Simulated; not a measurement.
## Electronic structure of Ga16P15Se (cell charge +1, with a compensating background) (cell with a defect) in real space

The calculation's input:

```
crystal:
  lattice:
    - [-5.5051169637, -5.5051169637, 5.5051169637]
    - [5.5051169637, 5.5051169637, 5.5051169637]
    - [-5.5051169637, 5.5051169637, -5.5051169637]
  atoms:
    - { symbol: Ga, position: [0.2675014284, 0.5175014284, 0.2675014284] }
    - { symbol: Ga, position: [0.4998614856, 0.5011168792, 0.0] }
    - { symbol: Ga, position: [0.2511168792, 0.7498614856, 0.0] }
    - { symbol: Ga, position: [0.7488831208, 0.4987446064, 0.7488831208] }
    - { symbol: Ga, position: [0.5001385144, 0.7501385144, 0.7512553936] }
    - { symbol: Ga, position: [0.2487446064, -0.0011168792, 0.7488831208] }
    - { symbol: Ga, position: [0.0, 0.5011168792, 0.4998614856] }
    - { symbol: Ga, position: [0.7512553936, 0.7501385144, 0.5001385144] }
    - { symbol: Ga, position: [0.5001385144, 0.0012553936, 0.5001385144] }
    - { symbol: Ga, position: [0.2511168792, 0.25, 0.4998614856] }
    - { symbol: Ga, position: [0.0, 0.7498614856, 0.2511168792] }
    - { symbol: Ga, position: [0.7488831208, -0.0011168792, 0.2487446064] }
    - { symbol: Ga, position: [0.4998614856, 0.25, 0.2511168792] }
    - { symbol: Ga, position: [0.0, -0.0175014284, 0.0] }
    - { symbol: Ga, position: [0.7324985716, 0.25, 0.0] }
    - { symbol: Ga, position: [0.0, 0.25, 0.7324985716] }
    - { symbol: Se, position: [0.0, 0.25, 0.0] }
    - { symbol: P, position: [0.2525571751, 0.25, 0.749979769] }
    - { symbol: P, position: [0.0, 0.5025571751, 0.749979769] }
    - { symbol: P, position: [0.5, 0.25, 0.5] }
    - { symbol: P, position: [0.250020231, 0.500020231, 0.5025774061] }
    - { symbol: P, position: [0.0, 0.75, 0.5] }
    - { symbol: P, position: [0.749979769, 0.25, 0.2525571751] }
    - { symbol: P, position: [0.5025774061, 0.500020231, 0.250020231] }
    - { symbol: P, position: [0.250020231, 0.7525774061, 0.250020231] }
    - { symbol: P, position: [0.0, -2.0231e-05, 0.2525571751] }
    - { symbol: P, position: [0.749979769, 0.5025571751, 0.0] }
    - { symbol: P, position: [0.5, 0.75, 0.0] }
    - { symbol: P, position: [0.2525571751, -2.0231e-05, 0.0] }
    - { symbol: P, position: [0.7474428249, 0.7474225939, 0.7474428249] }
    - { symbol: P, position: [0.4974225939, -0.0025571751, 0.7474428249] }
    - { symbol: P, position: [0.7474428249, -0.0025571751, 0.4974225939] }
  host:
    lattice:
      - [0.0, 2.7525584819, 2.7525584819]
      - [2.7525584819, 0.0, 2.7525584819]
      - [2.7525584819, 2.7525584819, 0.0]
    atoms:
      - { symbol: Ga, position: [0.0, 0.0, 0.0] }
      - { symbol: P, position: [0.25, 0.25, 0.25] }
total_charge: 1
basis:
  ecutwfc: 420
  xc_grid: 2
kpoints:
  mp_grid: { grid: [2, 2, 2], shift: [0.5, 0.5, 0.5] }
hamiltonian:
  xc: pbe
scf:
  occupations: { method: gaussian, width: 0.02 }
output:
  forces: true
  stress: false
  eigenvalues: true
  charged_corrections:
    defect_position: [0.0, 0.25, 0.0]
    epsilon: [[12.8489, 0.0, 0.0], [0.0, 12.8489, 0.0], [0.0, 0.0, 12.8489]]
  write_density: true
  write_potential: true
  elf: true
  volumetric_format: npy
relax:
  adjacent_minimum: "off"
  f_tol: 0.03
  max_steps: 40
```

Run with:

```sh
dft run input.yaml --threads 8 --pin off --max-ram 16384MiB --backend cpu --events-out ev --progress --plain --runs-dir out
```

The fields are those of the run's last geometry, not of the input's.

Theory: DFT PBE, scalar-relativistic, plane waves, PAW.

The density is the valence pseudo-density of a PAW calculation; it isn't the true density close to the nuclei.

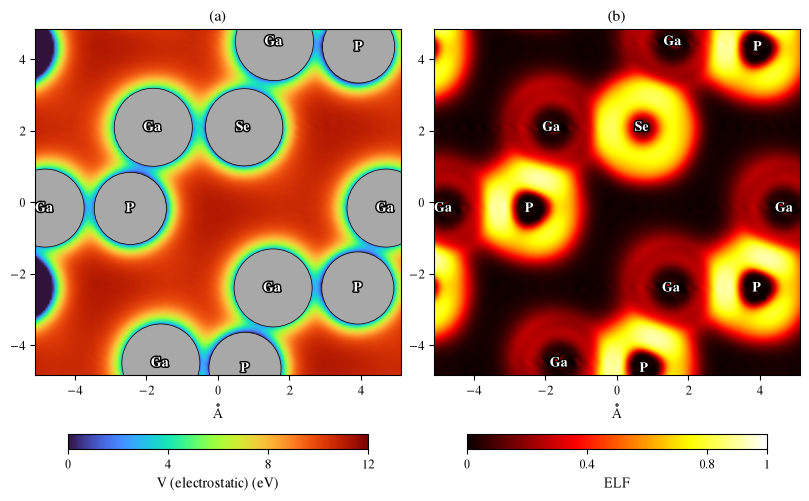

Figure 1. (a) electrostatic potential (local pseudopotential plus Hartree) felt by an electron; (b) electron localisation function on the (101̄) plane of the calculation cell. Grey discs cover the atomic cores in the potential map.

### Read the bonding off the picture.

The plane passes through Ga, Se and P nuclei. Ga–P (2.36 Å): the ELF peaks at about 0.90 between the atoms; a covalent bond. Ga–Se (2.54 Å): the ELF is about 0.70 at the midpoint. Outside the cores the potential energy rises away from the atoms and is highest about 2.3 Å from the nearest atoms; its zero is arbitrary.

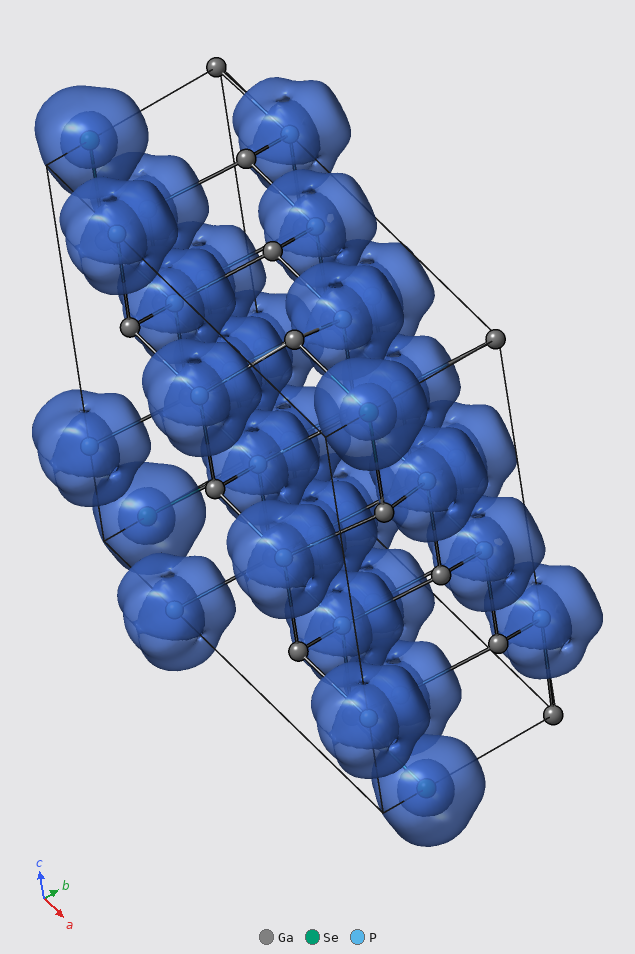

Figure 2. Isosurface of the ELF at 0.7 (blue), seen slightly off an axis. Core shells and regions of very low density are left out. Sticks mark near contacts.

### Identify the bonds, lone pairs and shells in this picture.

At this value the surface marks out 15 regions on P in which the atom's valence shell and bonds are merged and one region on Se in which the atom's valence shell and bonds are merged, counted in one cell of 32 atoms. Regions shared between cells count once.

### Does the calculation give a band gap?

It is gapped, with a Kohn–Sham gap of 2.3 eV at the computed k-points, an upper bound to the gap of this method.

Timing: the PBE relaxation behind this (32 atoms in its input) took 17 s of wall time on 8 threads of Arm Neoverse V1, with a peak memory of 1.5 GiB. The machine was shared, and the program was a development build.
